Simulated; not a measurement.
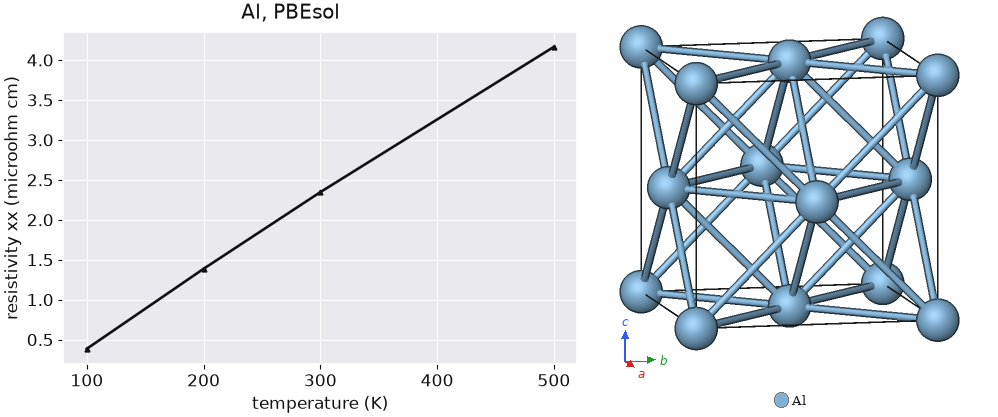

How it was computed, with an electronic-structure code: phonon-limited resistivity of a metal from the Boltzmann equation with electron-phonon coupling by linear response, and its product with the mean free path (xx yy zz), no spin-orbit coupling; plane waves with PAW datasets, Γ-centred k mesh. Level: PBEsol.

- wave cutoff: 420 eV
- k mesh: 20×20×20
- occupations: Fermi–Dirac
- smearing width: 0.15 eV
- pressure: 0 GPa
- phonon method: linear response
- q mesh: 4×4×4
- fine mesh: 24×24×24

The given structure:
```cif
data_structure
_symmetry_space_group_name_H-M 'P 1'
_symmetry_Int_Tables_number 1
_cell_length_a 2.8401
_cell_length_b 2.8401
_cell_length_c 2.8401
_cell_angle_alpha 60.000
_cell_angle_beta 60.000
_cell_angle_gamma 60.000
_cell_volume 16.20
loop_
_atom_site_label
_atom_site_type_symbol
_atom_site_fract_x
_atom_site_fract_y
_atom_site_fract_z
_atom_site_occupancy
Al1 Al 0.00000 0.00000 0.00000 1
```

Figure. Resistivity xx against temperature for Al, space group Fm-3m (No. 225). The conventional cell is drawn beside the plot.

The resistivity yy equals the resistivity xx; the resistivity zz equals the resistivity xx.

The resistivity xx rises from 0.39 microohm cm at temperature 100 K to 4.16 microohm cm at 500 K. The electron-phonon coupling λ is 0.417. The transport coupling lambda is 0.338.

Keep in mind: fine mesh not converged; levels loosely converged; metal sensitive to the k mesh.

Input file:
```
crystal:
  lattice:
    - [0.0, 2.0082313909, 2.0082313909]
    - [2.0082313909, 0.0, 2.0082313909]
    - [2.0082313909, 2.0082313909, 0.0]
  atoms:
    - { symbol: Al, position: [0.0, 0.0, 0.0] }
basis:
  ecutwfc: 420
kpoints:
  mp_grid: { grid: [20, 20, 20] }
hamiltonian:
  xc: pbesol
scf:
  occupations: { method: fermi_dirac, width: 0.15 }
output:
  eigenvalues: true
phonons:
  method: dfpt
  qmesh: [4, 4, 4]
  temperatures: { t_max: 1000, t_step: 100 }
  qpath:
    path:
      - [[0.0, 0.0, 0.0], [0.5, 0.0, 0.5], [0.625, 0.25, 0.625]]
      - [[0.375, 0.375, 0.75], [0.0, 0.0, 0.0], [0.5, 0.5, 0.5], [0.5, 0.25, 0.75], [0.5, 0.0, 0.5]]
    npoints: 8
  electrical_resistivity: { temperatures: [100, 200, 300, 500] }
  superconductivity: {}
```

The PBEsol phonon run behind this needed 3.5 min (wall time) on 2 threads (processor not recorded). The program was a development build.
